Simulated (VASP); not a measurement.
## Energy of NiPt along an even scaling of the cell

System: NiPt (P4/mmm, 2 atoms in the cell).
Method: Kohn-Sham DFT of a periodic cell, PBE, VASP PAW PBE potentials, recommended, spin-polarised (VASP 6.6.1).

The 7 runs differ only in the geometry, by an even scaling of the cell at fixed fractional positions. The structure derives from a Materials Project entry.

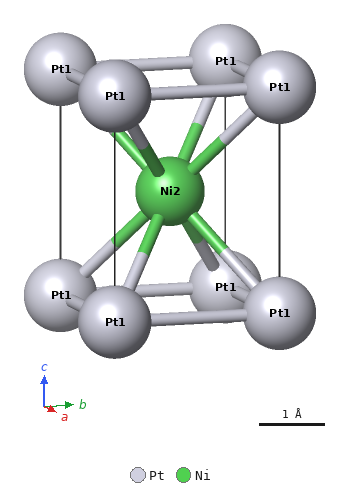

Figure 1. The structure of run 4 (ball-and-stick view of the cell of the calculation, seen slightly off an axis; atoms are numbered from 1 in the order of the input).

### INCAR of run 4
```
  PREC = Accurate
  ENCUT = 520
  EDIFF = 1E-7
  ISMEAR = -1
  SIGMA = 0.05
  LREAL = False
  LASPH = True
  NELM = 120
  ALGO = Normal
  ISIF = 2
  LWAVE = False
  LCHARG = True
  ISPIN = 2
  MAGMOM = 0 1
  LORBIT = 11
  LMAXMIX = 4
  GGA = PE
  LELF = True
  LVHAR = True
  NBANDS = 21
```

### KPOINTS of run 4
```
regular mesh
0
Gamma
  10 10 8
```

### POSCAR of run 4
```
NiPt
1.0
    2.7099397941      0.0000000000      0.0000000000
    0.0000000000      2.7099397941      0.0000000000
    0.0000000000      0.0000000000      3.5783200000
Pt Ni
1 1
Direct
    0.0000000000      0.0000000000      0.0000000000
    0.5000000000      0.5000000000      0.5000000000
```

Command:
```bash
cat potpaw_PBE.64/Pt/POTCAR potpaw_PBE.64/Ni/POTCAR > POTCAR
mpirun -np 1 vasp_std > vasp.out
```

Run 6 has the same physical settings and fractional positions; its lattice vectors (Å) are:
```
   2.745601    0.000000    0.000000
   0.000000    2.745601    0.000000
   0.000000    0.000000    3.625409
```

### Results, with one run withheld

```tsv
run	volume per atom (Å³)	free energy per atom, from the lowest run given (meV)	pressure (GPa)
1	12.351	66.23	21.78
2	12.614	35.73	15.35
3	12.876	15.24	9.61
4	13.139	3.65	4.47
5	13.402	0.00	−0.07
6	13.665	?	?
7	13.928	12.97	−7.66
```

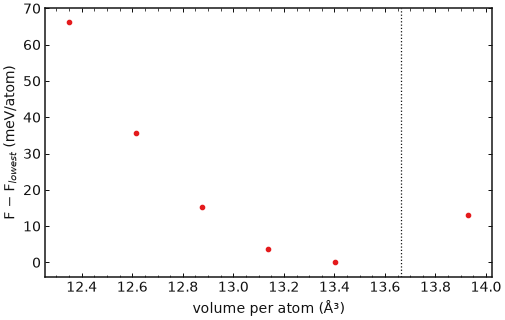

Figure 2. Free energy per atom of the runs given; the dotted line marks run 6.

Estimate the energy of run 6 from the others.

A cubic polynomial in V^(−2/3) (the Birch–Murnaghan form), fitted to the 6 runs given, misses them by at most 0.03 meV per atom. With x = V^(−2/3) − 0.18055 Å⁻², it reads F = 7.2577 + 4404.8 x + 6.73e+05 x² + 1.8901e+06 x³ (meV per atom). At run 6 it gives 3.35 meV per atom, and the run itself gives 3.38. The slope of the fit gives a pressure −dF/dV of −4.03 GPa there, and the run prints −4.10 GPa. The two needn't agree exactly: the fit is approximate, and the printed stress carries an error of its own. The fit has its minimum at 13.403 Å³ per atom, where V d²F/dV² gives 218 GPa. Cell shape and fractional positions are held, so this is the stiffness under even scaling; the relaxed bulk modulus wasn't computed.

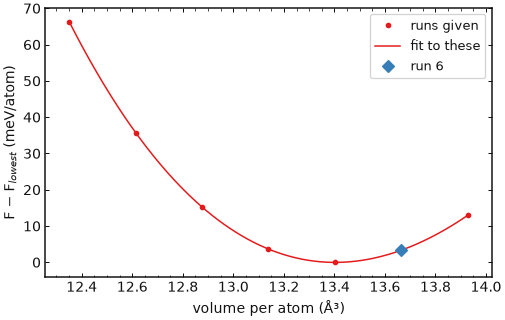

Figure 3. The fit and the withheld run.

### OSZICAR and lines of OUTCAR (run 6)
```
N       E                     dE             d eps       ncg     rms          rms(c)
DAV:   1     0.107134719582E+03    0.10713E+03   -0.90385E+03  9172   0.110E+03
DAV:   2    -0.812451426940E+01   -0.11526E+03   -0.10603E+03  9160   0.239E+02
DAV:   3    -0.130727184534E+02   -0.49482E+01   -0.47826E+01 10165   0.527E+01
DAV:   4    -0.131348423083E+02   -0.62124E-01   -0.62078E-01 10134   0.533E+00
DAV:   5    -0.131363465388E+02   -0.15042E-02   -0.15042E-02 10454   0.906E-01    0.154E+01
DAV:   6    -0.151815275323E+02   -0.20452E+01   -0.13048E+01 10190   0.763E+01    0.210E+01
DAV:   7    -0.117882477602E+02    0.33933E+01   -0.49633E+00 11153   0.629E+01    0.538E+00
DAV:   8    -0.117756536885E+02    0.12594E-01   -0.20756E-01 10458   0.366E+00    0.239E+00
DAV:   9    -0.117634817982E+02    0.12172E-01   -0.18449E-02 13061   0.246E+00    0.704E-01
DAV:  10    -0.117628117357E+02    0.67006E-03   -0.31231E-03 11983   0.826E-01    0.239E-01
DAV:  11    -0.117627781688E+02    0.33567E-04   -0.44779E-04 12152   0.374E-01    0.154E-01
DAV:  12    -0.117627269473E+02    0.51222E-04   -0.20004E-04 12598   0.290E-01    0.638E-02
DAV:  13    -0.117627210442E+02    0.59031E-05   -0.14684E-05 12415   0.489E-02    0.212E-02
DAV:  14    -0.117627203566E+02    0.68763E-06   -0.26132E-06 12667   0.296E-02    0.853E-03
DAV:  15    -0.117627202395E+02    0.11710E-06   -0.65524E-07 10623   0.962E-03    0.414E-03
DAV:  16    -0.117627200679E+02    0.17161E-06   -0.55238E-08  5359   0.252E-03    0.149E-03
DAV:  17    -0.117627200124E+02    0.55438E-07   -0.18554E-08  5105   0.225E-03
   1 F= -.11762720E+02 E0= -.11750391E+02  d E =-.246573E-01  mag=     1.1228
[... from OUTCAR:]
  free energy    TOTEN  =       -11.76272001 eV
  energy without entropy =      -11.73806271  energy(sigma->0) =      -11.75039136
 E-fermi :   9.6356     XC(G=0): -13.0782     alpha+bet :-15.7219
  free  energy   TOTEN  =       -11.7627200124 eV
  energy  without entropy=      -11.7380627102  energy(sigma->0) =      -11.75039136
```

Notes: Spin–orbit coupling is left out, which matters for Pt.

Wall times with 2 atoms in the input: PBE equation of state (6 runs), 49 to 68 s each; PBE single point, 64 s. They ran on one MPI rank of AMD EPYC 9R45 (Zen 5). This isn't a like-for-like benchmark. The hosts were shared, so the times are rough.
